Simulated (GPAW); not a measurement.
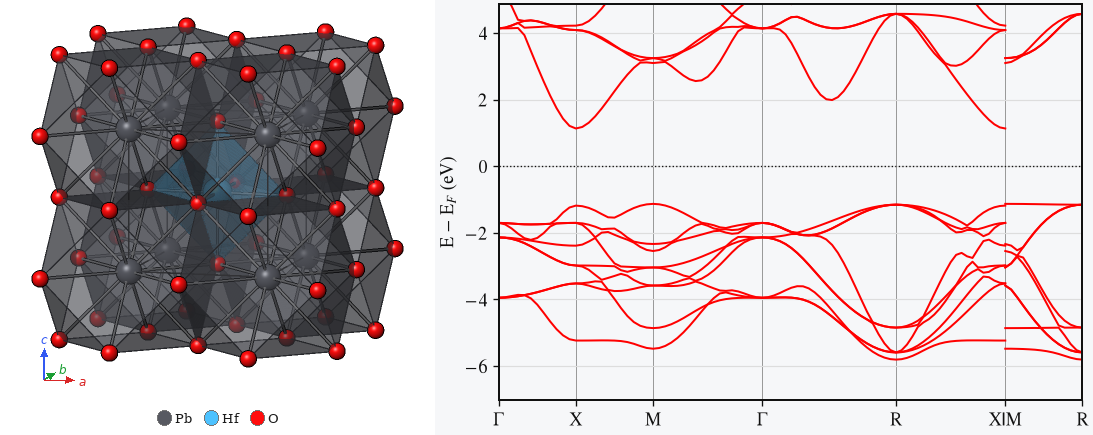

Band structure, beside the structure. Energies are counted from the Fermi level.

System: cubic perovskite-type HfPbO₃, space group Pm-3m, 5 atoms in the cell; cubic a = 4.155 Å.

GPAW 26.7.0; PBEsol, Hf d U = 4 eV, PAW data sets generated in the run's folder for this functional, no spin polarisation, no spin-orbit coupling, 7×7×7 k mesh, 800 eV cutoff, Fermi-Dirac smearing of 0.05 eV.

What does the band structure say about the gap?

Answer. The bands leave a gap. The gap along this path is 2.26 eV, from the valence-band top at M to the conduction-band bottom at X; the smallest direct gap, at X, is only slightly larger at 2.31 eV. At R the top valence band lies only 0.02 eV lower.

How much do the top valence band and the lowest conduction band disperse along the path?

Answer. The top valence band spans 0.9 eV and the lowest conduction band 3.4 eV.

How many bands meet at the valence-band top?

Answer. The top valence level at M is a single band, not degenerate (spin aside).

Spin-orbit coupling is left out, which matters for Pb and Hf. HfPbO3 is cubic only at high temperature; at room temperature it is distorted.

Time and hardware: the PBEsol+U band structure behind this (5 atoms in its input) took 3.6 min of wall time on one thread of Arm Neoverse V2. The host was shared with other jobs, which can slow a run.
